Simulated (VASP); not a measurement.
## MnO₂: 7 runs along one coordinate

System: MnO₂ (P4₂/mnm, 6 atoms in the cell).
Method: Kohn-Sham DFT of a periodic cell, PBE, VASP PAW PBE potentials, recommended, spin-polarised (VASP 6.6.1).

The 7 runs differ only in the geometry, by an even scaling of the cell at fixed fractional positions. The structure derives from a Materials Project entry.

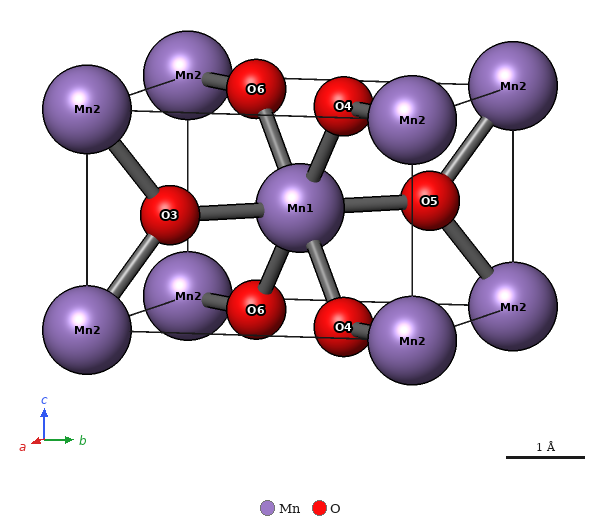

Figure 1. The structure of run 4 (ball-and-stick view of the cell of the calculation, seen slightly off an axis; atoms are numbered from 1 in the order of the input).

## INCAR of run 4
```
  PREC = Accurate
  ENCUT = 520
  EDIFF = 1E-7
  ISMEAR = -1
  SIGMA = 0.05
  LREAL = False
  LASPH = True
  NELM = 120
  ALGO = Normal
  ISIF = 2
  LWAVE = False
  LCHARG = False
  ISPIN = 2
  MAGMOM = 4 4 0 0 0 0
  LORBIT = 11
  LMAXMIX = 4
  GGA = PE
  NBANDS = 38
```

## KPOINTS of run 4
```
Automatic mesh
0
Gamma
  6 6 9
```

## POSCAR of run 4
```
MnO2
1.0
    4.4004184607      0.0000000000      0.0000000000
    0.0000000000      4.4004184607      0.0000000000
    0.0000000000      0.0000000000      2.8670779400
Mn O
2 4
Direct
    0.5000000000      0.5000000000      0.5000000000
    0.0000000000      0.0000000000      0.0000000000
    0.8049161500      0.1950838500      0.5000000000
    0.6950838500      0.6950838500      0.0000000000
    0.1950838500      0.8049161500      0.5000000000
    0.3049161500      0.3049161500      0.0000000000
```

Command:
```bash
cat potpaw_PBE.64/Mn_pv/POTCAR potpaw_PBE.64/O/POTCAR > POTCAR
mpirun -np 1 vasp_std > vasp.out
```

Run 2 has the same physical settings and fractional positions; its lattice vectors (Å) are:
```
   4.340946    0.000000    0.000000
   0.000000    4.340946    0.000000
   0.000000    0.000000    2.828329
```

## Results, with one run withheld

| run | volume per atom (Å³) | free energy per atom, from the lowest run given (meV) | pressure (GPa) |
| --- | --- | --- | --- |
| 1 | 8.698 | 61.72 | 25.78 |
| 2 | 8.883 | ? | ? |
| 3 | 9.068 | 17.14 | 12.62 |
| 4 | 9.253 | 5.50 | 7.02 |
| 5 | 9.438 | 0.00 | 1.99 |
| 6 | 9.623 | 0.02 | −2.51 |
| 7 | 9.808 | 4.97 | −6.49 |

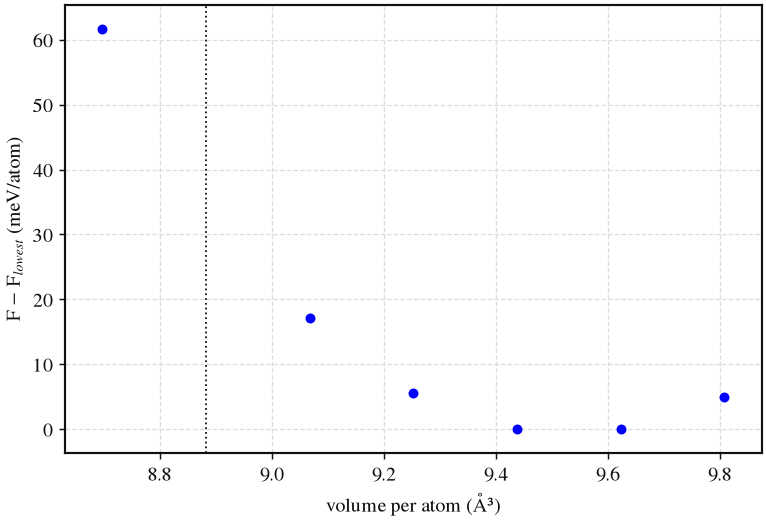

Figure 2. Free energy per atom of the runs given; the dotted line marks run 2.

Estimate the energy of run 2 from the others.

A cubic polynomial in V^(−2/3) (the Birch–Murnaghan form), fitted to the 6 runs given, misses them by at most 0.01 meV per atom. With x = V^(−2/3) − 0.22608 Å⁻², it reads F = 3.4511 + 2280.1 x + 3.1885e+05 x² + 3.8465e+05 x³ (meV per atom). At run 2 it gives 35.61 meV per atom, and the run itself gives 35.60. The slope of the fit gives a pressure −dF/dV of 19.18 GPa there, and the run prints 18.87 GPa. The two needn't agree exactly: the fit is approximate, and the printed stress carries an error of its own. The fit has its minimum at 9.529 Å³ per atom, where V d²F/dV² gives 233 GPa. Cell shape and fractional positions are held, so this is the stiffness under even scaling; the relaxed bulk modulus wasn't computed.

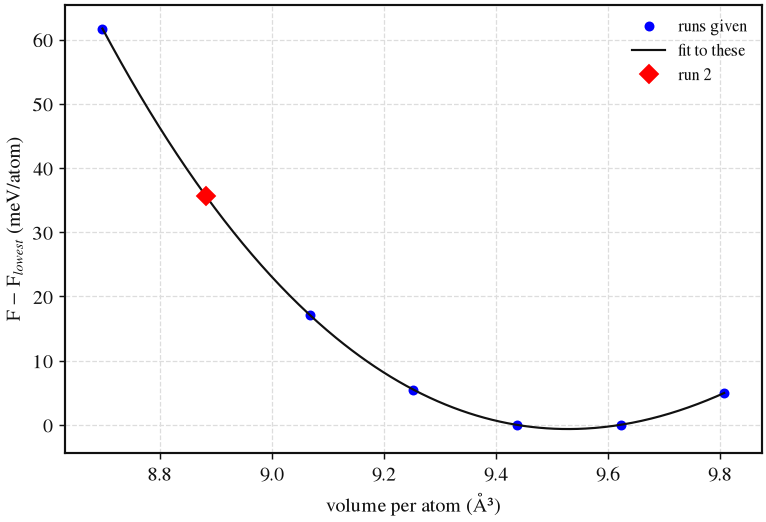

Figure 3. The fit and the withheld run.

## OSZICAR and lines of OUTCAR (run 2)
```
N       E                     dE             d eps       ncg     rms          rms(c)
DAV:   1     0.630021453131E+03    0.63002E+03   -0.27419E+04  7720   0.162E+03
DAV:   2    -0.482861913381E+01   -0.63485E+03   -0.57816E+03  7888   0.481E+02
DAV:   3    -0.623970992418E+02   -0.57568E+02   -0.56558E+02  8504   0.156E+02
DAV:   4    -0.633755237046E+02   -0.97842E+00   -0.97678E+00  8500   0.215E+01
DAV:   5    -0.633845794310E+02   -0.90557E-02   -0.90553E-02  8212   0.215E+00    0.483E+01
DAV:   6    -0.566809008324E+02    0.67037E+01   -0.80741E+01  9198   0.940E+01    0.504E+01
DAV:   7    -0.501161040233E+02    0.65648E+01   -0.57780E+01  8296   0.968E+01    0.229E+01
DAV:   8    -0.480878707747E+02    0.20282E+01   -0.52612E+00  7980   0.208E+01    0.104E+01
DAV:   9    -0.475006956673E+02    0.58718E+00   -0.12066E+00  9920   0.130E+01    0.380E+00
DAV:  10    -0.475110995582E+02   -0.10404E-01   -0.29519E-01  8308   0.337E+00    0.212E+00
DAV:  11    -0.475041247020E+02    0.69749E-02   -0.29732E-02  8442   0.129E+00    0.831E-01
DAV:  12    -0.475034479028E+02    0.67680E-03   -0.61453E-03  8224   0.903E-01    0.267E-01
DAV:  13    -0.475031721481E+02    0.27575E-03   -0.57682E-04  8690   0.244E-01    0.101E-01
DAV:  14    -0.475031015142E+02    0.70634E-04   -0.27359E-04  8386   0.139E-01    0.388E-02
DAV:  15    -0.475031026953E+02   -0.11811E-05   -0.41630E-05  8390   0.680E-02    0.243E-02
DAV:  16    -0.475031024708E+02    0.22453E-06   -0.11577E-05  8002   0.349E-02    0.117E-02
DAV:  17    -0.475031024420E+02    0.28848E-07   -0.10018E-06  8174   0.115E-02    0.375E-03
DAV:  18    -0.475031024821E+02   -0.40161E-07   -0.36440E-07  7014   0.630E-03
   1 F= -.47503102E+02 E0= -.47500205E+02  d E =-.579486E-02  mag=     5.9623
[... from OUTCAR:]
  free energy    TOTEN  =       -47.50310248 eV
  energy without entropy =      -47.49730762  energy(sigma->0) =      -47.50020505
 E-fermi :   6.0556     XC(G=0): -12.2583     alpha+bet :-13.3525
  free  energy   TOTEN  =       -47.5031024821 eV
  energy  without entropy=      -47.4973076189  energy(sigma->0) =      -47.50020505
```

Wall-clock times with 6 atoms in the input: PBE single point, 2.2 min; PBE equation of state (6 runs), 1.8 to 2.7 min each. They ran on one MPI rank of AMD EPYC 9R45 (Zen 5). This isn't a like-for-like benchmark. The hosts were shared, so the times are rough.
